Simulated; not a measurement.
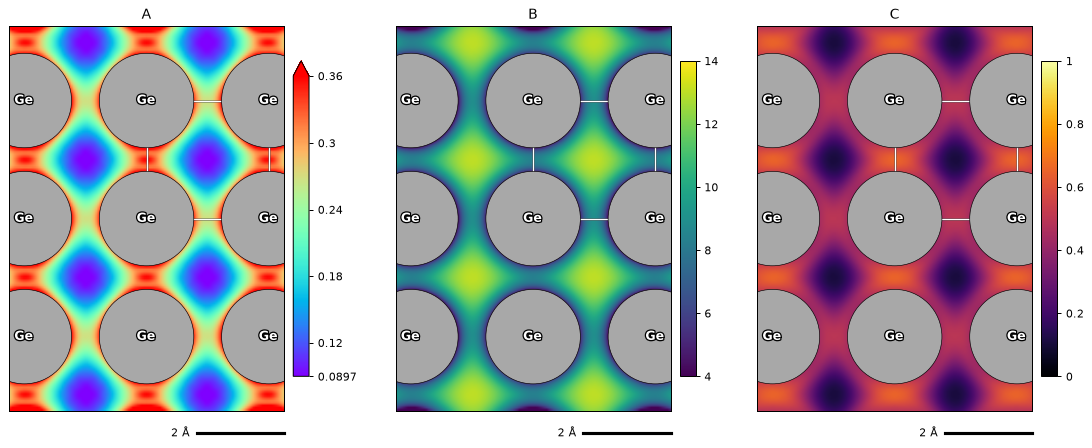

Ge: 3 fields on the (010) plane of the conventional cell, with unlabelled colour scales. Grey discs cover the atomic cores.

Space group Cmmm; a cell that goes back to a database of computed crystals (as listed there, or changed since), not necessarily the ambient phase.

All numbers below come from Kohn-Sham DFT of a periodic cell, PBE, built-in PAW.

The panels show electron localisation function, electrostatic potential energy of an electron and valence pseudo-density in some order. Assign them.

Panel A: valence pseudo-density. Panel B: electrostatic potential energy of an electron (low next to the atoms, rising into the space between them). Panel C: electron localisation function. From the grid: Ge–Ge (2.70 Å): ρ at the midpoint is about 0.36 e/Å³, with its minimum of 0.32 e/Å³ about 1.2 Å from Ge; the ELF peaks at about 0.65 between the atoms. Ge–Ge (2.79 Å): ρ at the midpoint is about 0.27 e/Å³; the ELF is about 0.50 at the midpoint.

The PBE single point behind this took 2.1 s on 2 threads of Arm Neoverse V1, with a peak memory of 0.32 GiB. Command: `dft run input.yaml --threads 2 --pin off --max-ram 5632MiB --backend cpu --events-out ev --progress --plain --runs-dir out`. The host was shared, and the program was a development build.
